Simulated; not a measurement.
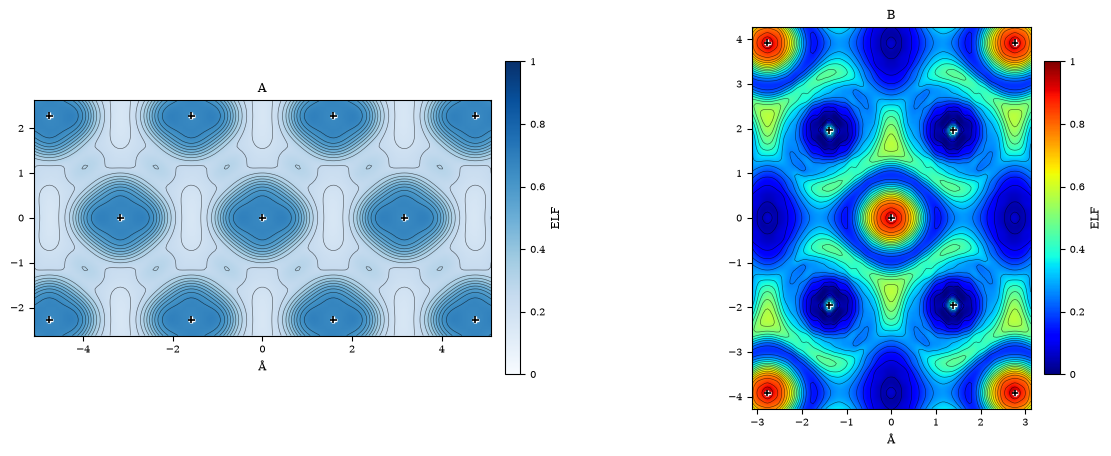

The ELF of 2 systems, each on a plane through atoms (crosses mark nuclei in the plane).

All numbers below come from an electronic-structure code, DFT r2SCAN, scalar-relativistic, plane waves, PAW.

System 1: Pt, the (011) plane of the conventional cell. Space group I4/mmm; a structure from a database of computed crystals, not necessarily the ambient phase; changed on purpose from its base cell (strain +0.000 along x and y, +0.030 along z, atoms carried along); computed pressure about −13 GPa in this cell.

```
Pt
1.0
     3.16844    0.00000    0.00000
     0.00000    3.16844    0.00000
     0.00000    0.00000    3.26349
Pt
2
Direct
  0.00000 0.00000 0.00000
  0.50000 0.50000 0.50000
```

System 2: MnGa$_{4}$, the (101) plane of the conventional cell. Space group Im-3m; a structure from a database of computed crystals, not necessarily the ambient phase; spin-polarised.

```
Mn Ga
1.0
     5.54373    0.00000    0.00000
     0.00000    5.54373    0.00000
     0.00000    0.00000    5.54373
Mn Ga
2 8
Direct
  0.00000 0.00000 0.00000
  0.50000 0.50000 0.50000
  0.25000 0.25000 0.75000
  0.75000 0.75000 0.25000
  0.25000 0.75000 0.25000
  0.75000 0.25000 0.75000
  0.75000 0.25000 0.25000
  0.25000 0.75000 0.75000
  0.25000 0.25000 0.25000
  0.75000 0.75000 0.75000
```

Match each panel to its system.

Panel A is system 1, Pt: the plane holds Pt. Pt–Pt (2.77 Å): the ELF is about 0.30 at the midpoint; no shared electron pair shows on this line. Panel B is system 2, MnGa$_{4}$: the plane holds Mn and Ga. Mn–Ga (2.40 Å): the ELF is about 0.40 at the midpoint.

Of two timed runs behind this (r2SCAN single point), the shorter took 52 s of wall time and the longer 3.5 min, on one thread of Intel Xeon at 2.5 GHz (Skylake/Cascade Lake). Launch command: `dft run input.yaml --threads 1 --pin off --max-ram 2560MiB --backend cpu --events-out ev --progress --plain --runs-dir out`. The hosts were shared, and the program was a development build.
